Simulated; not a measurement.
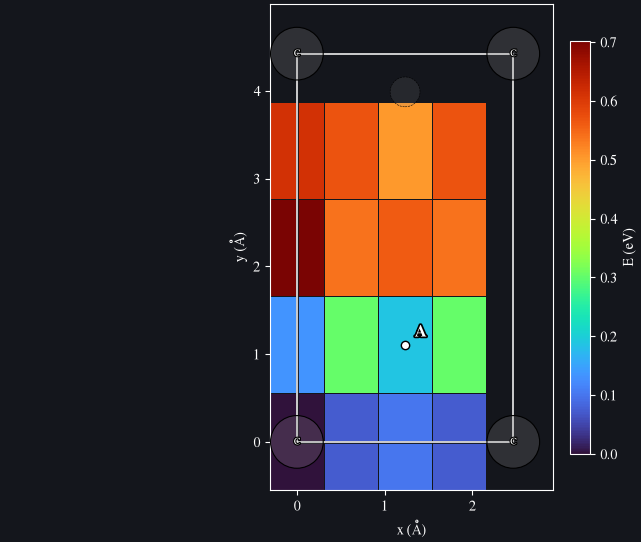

Si on a C(10−1) slab cut from the C2/m phase, its upper half relaxed before the scan (16 atoms of substrate and one adsorbate in a 2 × 1 cell). Si is moved over the surface cell at a fixed height above a rigid substrate; the origin of the map has the adsorbate above C15; the height is held at 3.10 Å. Places are given modulo a cell vector. The map is drawn in real space over the plane of the surface. The scan uses a 4 × 4 grid; 12 points were computed and 4 follow by symmetry. Places are given in fractions of the 1 × 1 surface cell. Energies are in eV, from the lowest grid point. Energies and slopes of some neighbouring points disagree (a jump in structure or state, or too coarse a mesh). The magnetic moment jumps between some neighbouring points. At a fixed height the lowest place need not be the adsorption site. Computed with DFT PBE+D3(BJ), scalar-relativistic, plane waves, PAW. Settings: cutoff 420 eV, k-mesh 6×6×1, gaussian smearing 0.05 eV, spin-polarised.

In the figure: one coloured cell a grid point, labelled circles for the atoms of the top layer and small ones for the second layer, the outline of one cell of the plane, the point A.

**Is A at rest? If not, where is it pushed?**

A, at (2/4, 1/4) of the cell vectors, is not a stationary point. The computed force is 0.36 eV/Å in the plane, pointing down in the picture (components 0.00 and −0.36 eV/Å).

PAW datasets: the set soft_1.

Time and hardware: the run behind this (17 atoms in its input) took 29 min of wall time on 2 threads of Intel Xeon Platinum 8259CL (Skylake/Cascade Lake). The command was `dft run input.yaml --threads 2 --pin off --max-ram 6144MiB --backend cpu --events-out ev --progress --plain --runs-dir out`. The host was shared, and the program was a development build.
